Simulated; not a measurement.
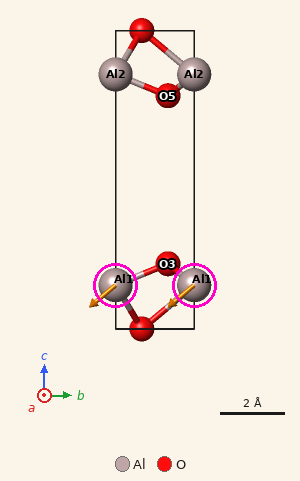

Crystalline Al2O3 (P-6m2): Al1 (one in each cell of 5 atoms) is moved towards the nearest copy of atom 4 (O) at 2.138 Å, all else fixed. The picture shows the reference cell. The orange arrows give the direction of positive displacement. The ringed atoms are those of the scanned coordinate. The picture is a ball-and-stick view of the cell of the calculation, seen along the a axis.

All numbers below come from DFT LDA, scalar-relativistic, plane waves, PAW. Settings: plane-wave cutoff 420 eV; k-point mesh 12 × 12 × 4; occupations gaussian; smearing width 0.05 eV; no spin polarisation. Energies (free energies at the smearing named) are counted from the relaxed crystal.

The input:
```yaml
crystal:
  lattice:
    - [2.8381078609, 0.0, 0.0]
    - [-1.4190539305, 2.4578735062, 0.0]
    - [0.0, 0.0, 9.339949059]
  atoms:
    - { symbol: Al, position: [0.0, 0.0, 0.1469612859] }
    - { symbol: Al, position: [0.0, 0.0, 0.8530387141] }
    - { symbol: O, position: [0.3333333333, 0.6666666667, 0.2184227737] }
    - { symbol: O, position: [0.6666666667, 0.3333333333, 0.0] }
    - { symbol: O, position: [0.3333333333, 0.6666666667, 0.7815772263] }
basis:
  ecutwfc: 420
kpoints:
  mp_grid: { grid: [12, 12, 4] }
hamiltonian:
  xc: lda
scf:
  occupations: { method: gaussian, width: 0.05 }
output:
  forces: true
  stress: true
  eigenvalues: true
  write_density: true
  write_potential: true
  elf: true
  volumetric_format: npy
```

Command:
```bash
dft run input.yaml --threads 1 --pin off --max-ram 2560MiB --backend cpu --events-out ev --progress --plain --runs-dir out
```

Predict the energy profile (the displacement: −0.3000, −0.2250, −0.1500, −0.0750, 0.0000, 0.0750, 0.1500, 0.2250, 0.2625, 0.3000 Å).

```
displacement (Å)  ΔE (meV/cell)
         −0.3000           1426
         −0.2250            714
         −0.1500            285
         −0.0750             65
          0.0000              0
          0.0750             55
          0.1500            207
          0.2250            445
          0.2625            596
          0.3000            769
```

The lowest computed point lies at the displacement 0.00 Å (0 meV/cell). A fit over the points gives a curvature at zero of about 22 eV/Å². The well is lopsided: at ±0.3000 Å the energy is 1.9 times higher on the negative side. At the highest point the shortest interatomic distance is 1.49 Å, against 1.77 Å in the reference. The distortion takes the space group from P-6m2 to Cm.

Limits of the set-up: without a dispersion correction the spacing of layers or molecules that only dispersion holds together is unreliable.

Cost: 10 of the runs behind this (LDA single point; inputs of 5 atoms) took 8.2 to 21 s of wall time each (median 16 s), on one thread of Intel Xeon Platinum 8259CL (Skylake/Cascade Lake). The hosts were shared with other jobs. The program was a development build.
